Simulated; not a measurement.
**Run report: SnTe, band-structure calculation**

System: SnTe (Fm-3m, 2 atoms in the cell).
Method: DFT, LDA, PAW with the program's default frozen-core files, scalar-relativistic, no spin polarisation.

The structure derives from an entry of the Crystallography Open Database. It belongs to a series of runs on one base structure; here: functional lda, PAW files.

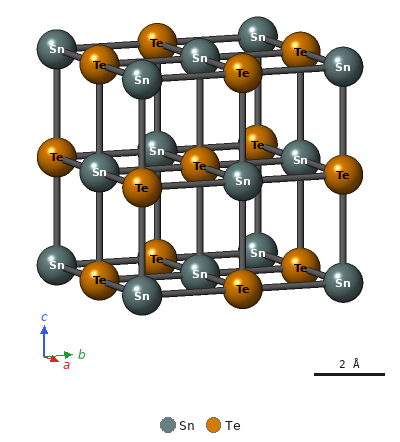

Fig. 1: The structure as given in the input (ball-and-stick view of the cell 4 times as large as that of the calculation, set on its symmetry axes, seen slightly off an axis). An atom can appear more than once, as a periodic image. Near neighbours in the periodic cell (some may lie outside the picture): Sn has 6 Te at 3.16 Å; Te has 6 Sn at 3.16 Å.

Input
```yaml
crystal:
  lattice:
    - [0.0, 3.1565, 3.1565]
    - [3.1565, 0.0, 3.1565]
    - [3.1565, 3.1565, 0.0]
  atoms:
    - { symbol: Sn, position: [0.0, 0.0, 0.0] }
    - { symbol: Te, position: [0.5, 0.5, 0.5] }
kpoints:
  mp_grid: { grid: [11, 11, 11] }
  band_path:
    path:
      - [0.0, 0.0, 0.0]
      - [0.5, 0.0, 0.5]
      - [0.625, 0.25, 0.625]
      - [0.375, 0.375, 0.75]
      - [0.0, 0.0, 0.0]
      - [0.5, 0.5, 0.5]
      - [0.5, 0.25, 0.75]
      - [0.5, 0.0, 0.5]
    npoints: 5
scf:
  occupations: { method: fermi_dirac, width: 0.08 }
hamiltonian:
  xc: lda
  pseudopotentials: { kind: paw }
output:
  forces: true
  stress: true
  eigenvalues: true
  efg: { contact_densities: true }
  write_density: true
  write_potential: true
  elf: true
  volumetric_format: npy
```

Command:
```bash
dft run input.yaml --threads 1 --pin off --max-ram 2048MiB --backend cpu --events-out ev --progress --plain --runs-dir out
```

The program's output
```
Sn, Te: output.efg is read without spin–orbit coupling, which moves field gradients at and beside such atoms by some per cent and up to a factor of two; PAW files take it under magnetization.noncollinear and magnetization.spin_orbit
Engine: dft, aarch64-unknown-linux-gnu
Pseudopotentials: kind: paw
Pseudopotential: Sn, paw, valence charge 14, recommended cutoff 420 eV (normal), Sn.paw
Pseudopotential: Te, paw, valence charge 16, recommended cutoff 420 eV (normal), Te.paw
Functional definition: SPW92
  exchange = slater_x
  correlation = pw_c
Crystal: 2 atoms, lattice volume = 62.900 Å³
Basis set: ecut = 420 eV, 1243 PW (Γ)
Bands: 19, of which v1, the nominal top of the filled ones, is band 15 counted from 1 (14 counted from 0)
Symmetry: 48 space group operations
Space group: Fm-3m (ITA 225), of the structure as read, at distance tolerance 4.0e-5 Å
k-points: 56 of 1331
Non-local potential: Sn, projectors of the file, l = 0: 2, l = 1: 2, l = 2: 2, l = 3: 2
Non-local potential: Te, projectors of the file, l = 0: 2, l = 1: 2, l = 2: 2, l = 3: 2
PAW form: soft (Blöchl's): semilocal exchange-correlation on the pseudo side does not see the compensation charge
PAW frozen core: Sn, regenerated for the run's functional, and the local potential with it (the file was generated under x = pbe(κ = 0.804, μ = 0.2195149727645171), c = pbe(β = 0.06672455060314922))
PAW frozen core: Te, regenerated for the run's functional, and the local potential with it (the file was generated under x = pbe(κ = 0.804, μ = 0.2195149727645171), c = pbe(β = 0.06672455060314922))
PAW one-centre angular grid: Sn, 590 points (default); XC on 64 Gauss nodes
PAW one-centre angular grid: Te, 590 points (default); XC on 64 Gauss nodes
Initial density: superposition of atomic densities (neutral atoms: chi_scale 0, normalization atom), corrected by the library's trained network
Initial wavefunctions: pseudopotential atomic-orbital guess
Functional: x = slater, c = lda
SCF iter   1: F=—  HF=-12707.270655 eV  |F-HF|=—  |Δ(HF+E_count)|=         —  Δρ=5.31e-3  dr2=7.38e-3  ethr=1.77e-3  ⟨swp⟩=6.0  Hψ=5451  notcnv=0
preconditioner: auto → none  [insulator: Δε(μ)=0.424 eV  Ē_g=8.625 eV  σ=0.080 eV  W_gap=0.86  n_scr=14 (ndim 8)  ℏωp=14.8 eV  f_vac=0.009  D(μ)=0.05/eV (n_scr^D=0)  ε∞_Penn≈3.9]
SCF iter   2: F=—  HF=-12707.265444 eV  |F-HF|=—  |Δ(HF+E_count)|=   5.21e-3  Δρ=2.02e-3  dr2=1.12e-3  ethr=2.46e-5  ⟨swp⟩=2.0  Hψ=1949  notcnv=0
SCF iter   3: F=—  HF=-12707.265054 eV  |F-HF|=—  |Δ(HF+E_count)|=   3.90e-4  Δρ=2.28e-4  dr2=2.32e-5  ethr=3.72e-6  ⟨swp⟩=2.3  Hψ=1911  notcnv=0
SCF iter   4: F=—  HF=-12707.265050 eV  |F-HF|=—  |Δ(HF+E_count)|=   4.06e-6  Δρ=5.08e-5  dr2=1.89e-6  ethr=7.73e-8  ⟨swp⟩=2.0  Hψ=1910  notcnv=0
iter 5 did not close the SCF: its close was put off for the readings that it lacked (scf_convergence_deferred on its scf_iter line)
SCF iter   5: F=-12707.265049 eV  HF=-12707.265049 eV  |F-HF|=1.97e-8  |Δ(HF+E_count)|=   7.43e-7  Δρ=1.10e-5  dr2=7.37e-8  ethr=6.30e-9  ⟨swp⟩=2.0  Hψ=1908  notcnv=0
SCF iter   6: F=-12707.265049 eV  HF=-12707.265049 eV  |F-HF|=2.35e-10  |Δ(HF+E_count)|=  6.55e-10  Δρ=1.19e-6  dr2=3.83e-10  ethr=2.46e-10  ⟨swp⟩=7.5  Hψ=7071  notcnv=0
SCF 1 converged in 6 iterations: F = -12707.265049 eV  dr2 = 3.83e-10
  greatest PAW one-centre occupation: 0.999 electrons in one spin orbital (limit 2), on the Te atom at site 1 (counted from 0), in its partial waves of l = 2
```

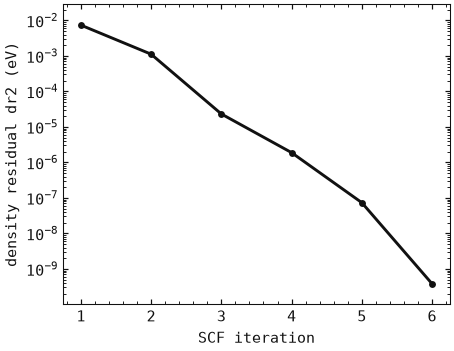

Fig. 2: Convergence of the self-consistent field: density residual dr2 against the SCF iteration. The residual falls at every step.

```
NSCF: frozen V_eff on 36 k-points
SCF converged after 6 iterations
Free energy (F): -12707.265049 eV
Harris-Foulkes:  -12707.265049 eV  (|F-HF|=2.35e-10)
Internal energy: -12707.263426 eV  (E = F + TS)
E sigma→0 (E₀):  -12707.264237 eV
Entropy (-TS):   -0.001623 eV (-0.811 meV/atom)
Fermi energy:    9.236035 eV
--- Per-component energies (eV) ---
  E_band       = -363.371425
  E_kinetic    = 368.273935
  E_local      = -2173.836785  (includes V_loc(G=0)·N_el)
  E_nonlocal   = -333.186677
  E_hartree    = 1356.093711
  E_xc         = -503.677113
  E_vxc        = -204.200191  (∫ρ·V_xc dr)
  E_paw        = -8501.779851  (= ΣΔE_a)
  E_vpaw       = -732.609847  (= ΣTr[D̂ρ^β])
  E_aug_tail   = -0.000184  (compensation charges beyond the density's cutoff)
  E_ewald      = -2920.254022
  E_core_change = 1.103559  (= ΣΔE_core)
  E_smearing   = -0.001623  (= −TS)
  E_closure    = -0.000000  (closes the sum)
  Σ components = -12707.265049   (vs F -12707.265049, Δ=0.00e0)
--- Forces (eV/Å), atoms counted from 1 ---
  atom   1  Sn    -0.00000000     0.00000000    -0.00000000
  atom   2  Te     0.00000000    -0.00000000    -0.00000000
  max |Σ_I F_I| component: 2.98e-29 eV/Å
--- Stress (GPa, compression-positive) ---
       -1.722608       0.000000      -0.000000
        0.000000      -1.722608      -0.000000
       -0.000000      -0.000000      -1.722608
  P = ⅓ Tr σ = -1.7226 GPa (-17.226 kbar)
--- PAW observables at the nuclei: V_zz in 10²¹ V/m², potentials from the cell's mean, atoms counted from 1 ---
  atom   1  Sn V_zz =    +0.000000   η = 0.0000   by run symmetry: forbidden
            electrostatic potential = -8171.990195 V   contact ρ = 1231550.771446 e/Å³
  atom   2  Te V_zz =    -0.000000   η = 0.0000   by run symmetry: forbidden
            electrostatic potential = -8648.299117 V   contact ρ = 1462968.588914 e/Å³
--- Band table (eV; the first three rows and the last of 56) ---
  k-point 0: bands = ["-27.6671", "-27.6671", "-27.6617", "-27.6617", "-27.6617", "-12.5082", "-12.5082", "-12.5002", "-12.5002", "-12.5002", "-3.5392", "4.3953", "7.1645", "7.1645", "7.1645", "12.5421", "12.5421", "12.5421", "14.1070"]
  k-point 1: bands = ["-27.6671", "-27.6671", "-27.6617", "-27.6617", "-27.6617", "-12.5086", "-12.5086", "-12.5001", "-12.4998", "-12.4998", "-3.4702", "4.0201", "7.1770", "7.1770", "7.4295", "12.1629", "12.1629", "12.1684", "14.0217"]
  k-point 2: bands = ["-27.6671", "-27.6671", "-27.6616", "-27.6615", "-27.6615", "-12.5097", "-12.5097", "-12.4998", "-12.4985", "-12.4985", "-3.2694", "3.2033", "7.2192", "7.2192", "7.9249", "11.4021", "11.4021", "11.4185", "14.0858"]
  k-point 55: bands = ["-27.6673", "-27.6667", "-27.6614", "-27.6612", "-27.6605", "-12.5207", "-12.5090", "-12.4979", "-12.4959", "-12.4898", "-1.9219", "1.7839", "4.4027", "4.7863", "8.2778", "10.2115", "13.5846", "14.1529", "14.8141"]
```

File rho_z.tsv
```
# z_ang	rho[e/angstrom^3]
# format = dft-planar-average/11
# lattice	0.000000000	3.156500000	3.156500000
# lattice	3.156500000	0.000000000	3.156500000
# lattice	3.156500000	3.156500000	0.000000000
# sites	2
# site	50	0.000000000	0.000000000	0.000000000
# site	52	3.156500000	3.156500000	3.156500000
0.000000	7.756452e-1
0.148799	7.346271e-1
0.297598	6.285232e-1
0.446397	4.964213e-1
0.595195	3.763539e-1
0.743994	2.891651e-1
0.892793	2.380601e-1
1.041592	2.167046e-1
1.190391	2.173575e-1
1.339190	2.423848e-1
1.487988	3.065931e-1
1.636787	4.202854e-1
1.785586	5.725944e-1
1.934385	7.303175e-1
2.083184	8.498287e-1
2.231983	8.944555e-1
2.380781	8.498287e-1
2.529580	7.303175e-1
2.678379	5.725944e-1
2.827178	4.202854e-1
2.975977	3.065931e-1
3.124776	2.423848e-1
3.273574	2.173575e-1
3.422373	2.167046e-1
3.571172	2.380601e-1
3.719971	2.891651e-1
3.868770	3.763539e-1
4.017569	4.964213e-1
4.166367	6.285232e-1
4.315166	7.346271e-1
```

File v_z.tsv
```
# z_ang	v_es[eV]	v_tot[eV]
# format = dft-planar-average/11
# xc	lda
# density_cutoff_ev	1680
# datasets	Sn=:simpson_from_first_knot:soft:shift=-1220914	Te=:simpson_from_first_knot:soft:shift=-2850044
# lattice	0.000000000	3.156500000	3.156500000
# lattice	3.156500000	0.000000000	3.156500000
# lattice	3.156500000	3.156500000	0.000000000
# sites	2
# site	50	0.000000000	0.000000000	0.000000000
# site	52	3.156500000	3.156500000	3.156500000
0.000000	9.068237e0	-1.750996e0
0.148799	8.899491e0	-1.840085e0
0.297598	8.453794e0	-2.065372e0
0.446397	7.892269e0	-2.315189e0
0.595195	7.407626e0	-2.463231e0
0.743994	7.150801e0	-2.423651e0
0.892793	7.108882e0	-2.257472e0
1.041592	7.087103e0	-2.180751e0
1.190391	7.007956e0	-2.262544e0
1.339190	6.966289e0	-2.386634e0
1.487988	7.131366e0	-2.364560e0
1.636787	7.645443e0	-2.027178e0
1.785586	8.462001e0	-1.382124e0
1.934385	9.371267e0	-6.042705e-1
2.083184	1.008940e1	3.815384e-2
2.231983	1.036274e1	2.880042e-1
2.380781	1.008940e1	3.815384e-2
2.529580	9.371267e0	-6.042705e-1
2.678379	8.462001e0	-1.382124e0
2.827178	7.645443e0	-2.027178e0
2.975977	7.131366e0	-2.364560e0
3.124776	6.966289e0	-2.386634e0
3.273574	7.007956e0	-2.262544e0
3.422373	7.087103e0	-2.180751e0
3.571172	7.108882e0	-2.257472e0
3.719971	7.150801e0	-2.423651e0
3.868770	7.407626e0	-2.463231e0
4.017569	7.892269e0	-2.315189e0
4.166367	8.453794e0	-2.065372e0
4.315166	8.899491e0	-1.840085e0
```

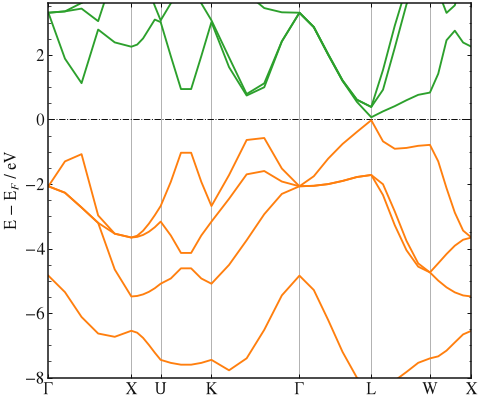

Fig. 3: Band structure along Γ–X–U–K–Γ–L–W–X, with energies from the Fermi level. There is a gap of 0.09 eV on this path, direct, at L.

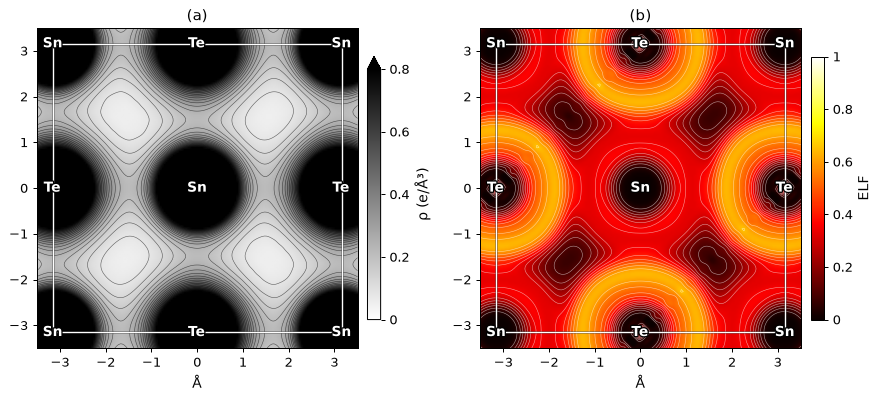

Fig. 4: (a) valence electron density; (b) ELF on the (010) plane of the conventional cell. Sn–Te (3.16 Å): ρ at the midpoint is about 0.22 e/Å³; the ELF peaks at about 0.65 in the valence shell of Te, 1.3 Å from its nucleus, and drops to about 0.35 between the two atoms. Away from the nuclei the density in this plane falls to 0.05 e/Å³ at its lowest. The plotted fields are those of the smooth pseudo-waves, so they aren't physical inside the PAW spheres.

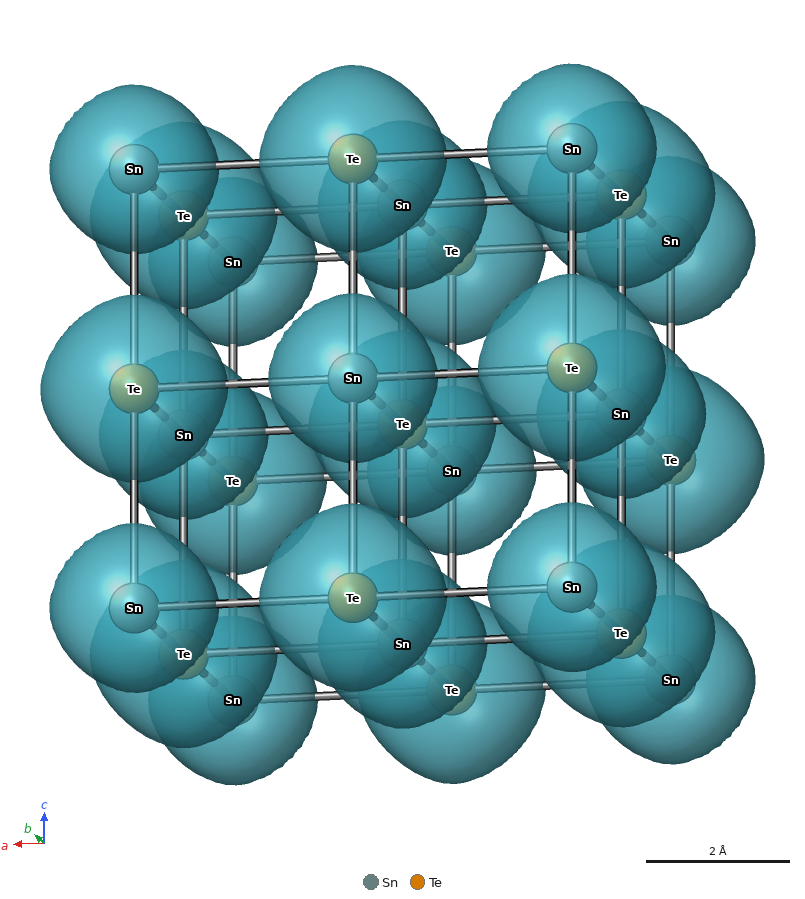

Fig. 5: Isosurface of the valence charge density (pseudo) at 0.3 e/Å³ (cyan), seen at an oblique angle. Sticks mark near contacts. The outline is the cell set on symmetry axes. At this value the density breaks into separate islands; it holds about 80 % of the electrons treated as valence (semicore included). It is pinched off along the Sn–Te (3.16 Å) contacts. On the grid the lowest density along these lines, outside the cores, is 0.21 e/Å³ (Sn–Te, 3.16 Å).

Key numbers

```csv
quantity,value
outcome,converged
space group (tolerance 0.01 Å),Fm-3m (225)
electrons treated,30
free energy,−12707.2650 eV
Fermi energy,9.236 eV
pressure,−1.72 GPa
field gradient V_zz (10²¹ V/m²),zero at all sites
electronic character,gap of 0.09 eV
largest force (length of the vector),under 0.001 eV/Å
hardware,"1 thread of Arm Neoverse V1, 24 GiB of memory available, shared host"
wall time,8.1 s
peak memory,0.41 GiB
```

Warnings of the run: the field gradients leave out spin–orbit coupling. Spin-orbit coupling is left out, which matters for Te.
